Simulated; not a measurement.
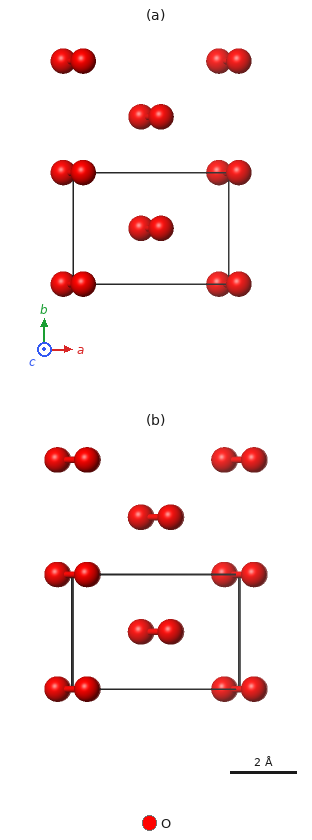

The structure of a crystal of O (set up in C2/m) (coarse preliminary run) before (top) and after (bottom) a relaxation, at one scale.

A ball-and-stick model of the conventional cell (2 times the calculation's cell), repeated 1 × 2 × 1 with one cell outlined, seen along the c axis. Lengths and directions refer to the drawn axes.

These are results of DFT PBE+D3(BJ), scalar-relativistic, plane waves, PAW, not measurements. (plane-wave cutoff 420 eV; k-point mesh 8 × 8 × 6; occupations gaussian; smearing width 0.1 eV; collinear spin; cell and atoms relaxed; force threshold 0.05 eV/Å; at most 80 steps)

Q: What changed between the two?

A: The largest moves relative to the cell, 0.16 Å, are those of O atoms. Cell: a 5.403 → 5.741 Å (+6.3 %), b 3.429 → 3.523 Å (+2.7 %), c 4.232 → 4.257 Å (+0.6 %), β 117.7° → 117.2°. Volume +10.3 %. Some distances before and after: O–O 1.150 → 1.218 Å. The space group stays C2/m (No. 12). Over 9 accepted moves (12 points after the start) the energy falls by 104 meV per atom. Largest force component: 6 eV/Å at the start, 0.011 eV/Å at the end. Pressure: 11.41 GPa at the start and 0.26 GPa at the end. The line search rejected the trial step at point 9 of the run, counted from 0. The SCF was repeated twice at an unchanged geometry on a basis and grid sized afresh for the cell, which shifted the energy by 6.2 meV per atom at most. The run took 78 s on 1 thread of Arm Neoverse V1, on a shared host, peak memory 0.35 GiB.
